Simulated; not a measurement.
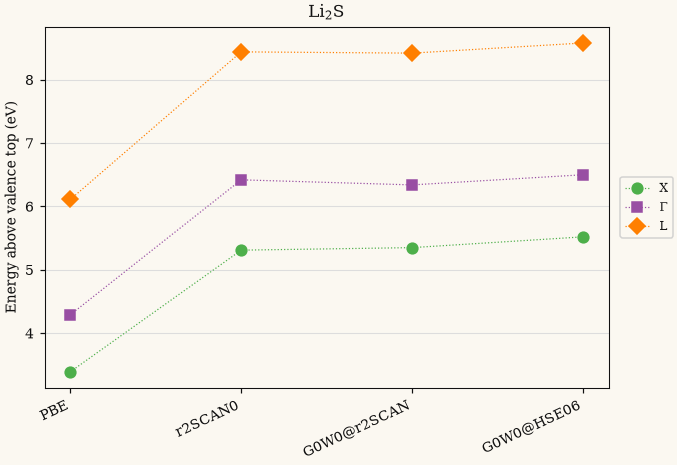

Lowest conduction level at each named k point, counted from the valence-band top at Γ, by several methods on one cell of antifluorite-type Li2S, space group Fm-3m (No. 225), 3 atoms in the primitive cell, relaxed with r2SCAN; cubic a = 5.691 Å. All runs are without spin-orbit coupling and carry no moments.

### How do the methods rank at X?

From low to high: PBE 3.39, r2SCAN0 5.31, G0W0@r2SCAN 5.35, G0W0@HSE06 5.52 eV. Too close to rank are r2SCAN0 against G0W0@r2SCAN.

### Do the methods agree on which of these conduction levels is lowest?

Yes: all put it at X.

| method | program | X (eV) | Γ (eV) | L (eV) |
| --- | --- | --- | --- | --- |
| PBE | unnamed code | 3.39 | 4.29 | 6.11 |
| r2SCAN0 | unnamed code | 5.31 | 6.42 | 8.44 |
| G0W0@r2SCAN | unnamed code | 5.35 | 6.34 | 8.42 |
| G0W0@HSE06 | unnamed code | 5.52 | 6.50 | 8.58 |

Settings. PBE: built-in PAW set, 8×8×8 k mesh, 420 eV cutoff, Fermi-Dirac smearing of 0.02 eV. r2SCAN0: built-in PAW set, 6×6×6 k mesh, 500 eV cutoff, fixed occupations. G0W0@r2SCAN: r2SCAN, built-in PAW set, 6×6×6 k mesh, 500 eV cutoff, fixed occupations, G0W0 with empty bands 252, screening cutoff 180 eV and frequency treatment contour deformation. G0W0@HSE06: HSE06, built-in PAW set, 6×6×6 k mesh, 420 eV cutoff, fixed occupations, G0W0 with empty bands 252, screening cutoff 180 eV and frequency treatment contour deformation.

These are four of the 12 methods that were run on this cell. r2SCAN0, G0W0@r2SCAN and G0W0@HSE06: the PAW data sets were made with another functional. G0W0@r2SCAN and G0W0@HSE06: the k mesh is thin for GW. LDA, GGA and most meta-GGA functionals understate gaps. r2SCAN0: the k mesh is thin for exact exchange. The GW values are at finite bands, cutoffs and mesh, short of the basis limit.

Cost: 4 timed runs behind this (inputs of 3 atoms) took 0.55 s to 2.8 min of wall time each, on 2 to 4 threads of AMD EPYC 7R13 (Zen 3) or Arm Neoverse V1 (where recorded), plus one NVIDIA H100 GPU for 2 of the runs. Of these: PBE single point, 0.55 s on 4 threads; r2SCAN0 single point, 45 s on 2 threads. Each time covers all that its run computed. Some hosts were shared, so the times are rough. The program was a development build.
